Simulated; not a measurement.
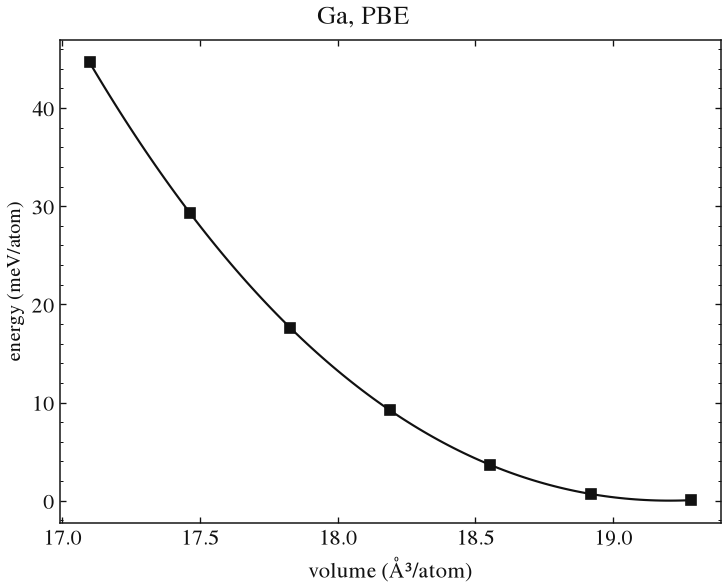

The picture above shows the energy against volume for Ga, space group P2_1/m (No. 11).

Starting cell:
```
CELL_PARAMETERS angstrom
2.77842 0.00000 0.00000
0.00000 3.28161 0.00000
-1.34343 0.00000 3.99027
ATOMIC_POSITIONS crystal
Ga 0.13460 0.75000 0.77017
Ga 0.86540 0.25000 0.22983
```

How it was computed, with an electronic-structure code: plane-wave DFT, no spin polarisation; energies at scaled volumes of the given cell, shape and fractions fixed, counted from the fit's minimum, third-order Birch-Murnaghan fit. Level: PBE.

```tsv
setting	value
k mesh	10×8×7
occupations	Fermi–Dirac
smearing width	0.05 eV
potentials	built-in PAW
wave cutoff	420 eV
density cutoff	1680 eV
```

This calculation gives: equilibrium volume 19.21 Å³/atom and bulk modulus 49.4 GPa.

Now the level changes from PBE to LDA. Predict the effect.

The equilibrium volume falls from 19.21 to 17.35 Å³/atom (−10 %) and the bulk modulus rises from 49.4 to 65.2 GPa (+32 %). As usual, the local density approximation binds more tightly than this gradient-corrected functional.

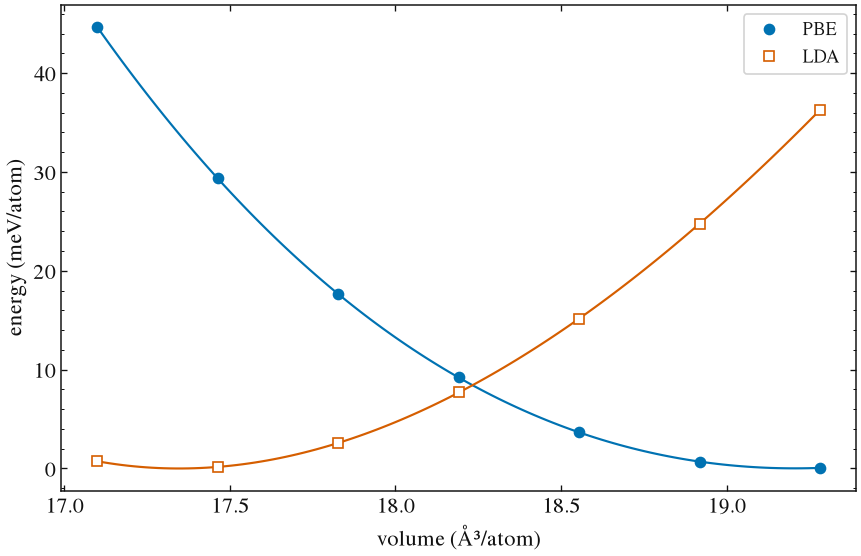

The two results together.

For PBE, limits of the calculation: the fit and the printed pressures don't fully agree, or the minimum lies near the end of the range; shape and atomic fractions are frozen while scaling, which makes layered, chain and framework solids too stiff.

For LDA, limits of the calculation: shape and atomic fractions are frozen while scaling, which makes layered, chain and framework solids too stiff.

V0 and the bulk modulus come from third-order Birch–Murnaghan fits.

Wall time of the runs with 2 atoms in the input: PBE single point (7 runs), 1.1 to 2.1 s each; LDA single point (7 runs), 1.2 to 1.7 s each; PBE equation of state, 9.3 s; LDA equation of state, 10 s. They ran on 2 threads of AMD EPYC 9R45 (Zen 5). This isn't a like-for-like benchmark. The hosts were shared, and the program was a development build.
